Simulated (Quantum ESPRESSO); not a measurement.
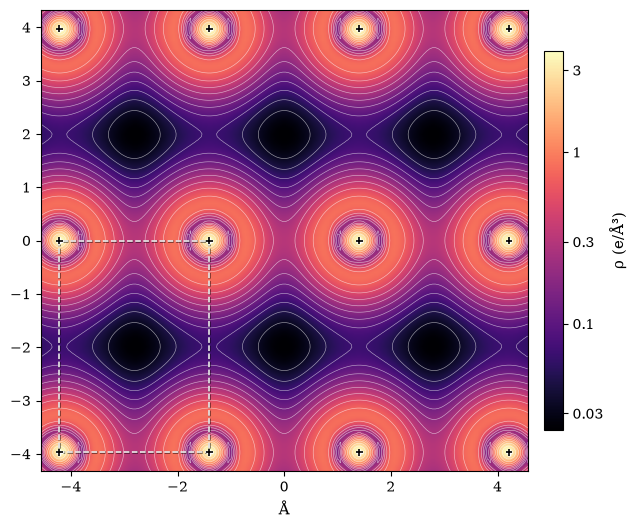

The valence electron density on a plane through atoms (crosses mark nuclei in the plane).

All numbers below come from Quantum ESPRESSO 7.5, Kohn-Sham DFT of a periodic cell, PBE, SSSP 1.3 efficiency PBE.

Candidates:
A. Ta2C, a = 3.08 Å, b = 3.11 Å, c = 4.97 Å, α = 88.63°, β = 85.55°, γ = 60.29°. Space group P1; not relaxed (largest force 1.3 eV/Å); computed pressure about 7 GPa in this cell.
B. Se, a = 2.81 Å, b = 2.81 Å, c = 2.81 Å, α = 90.00°, β = 90.00°, γ = 90.00°. Space group Pm-3m; a structure from a database of computed crystals, not necessarily the ambient phase.

**Which system is this?**

Candidate B: Se on the (110) plane of the conventional cell, which holds Se. Se–Se (2.81 Å): ρ at the midpoint is about 0.31 e/Å³.

Timing: of two timed runs behind this (PBE single point), the shorter needed 5.2 s of wall time and the longer 2.5 min, on one thread of Intel Xeon Platinum 8375C (Ice Lake) or Intel Xeon Platinum 8488C (Sapphire Rapids). Shared hosts.
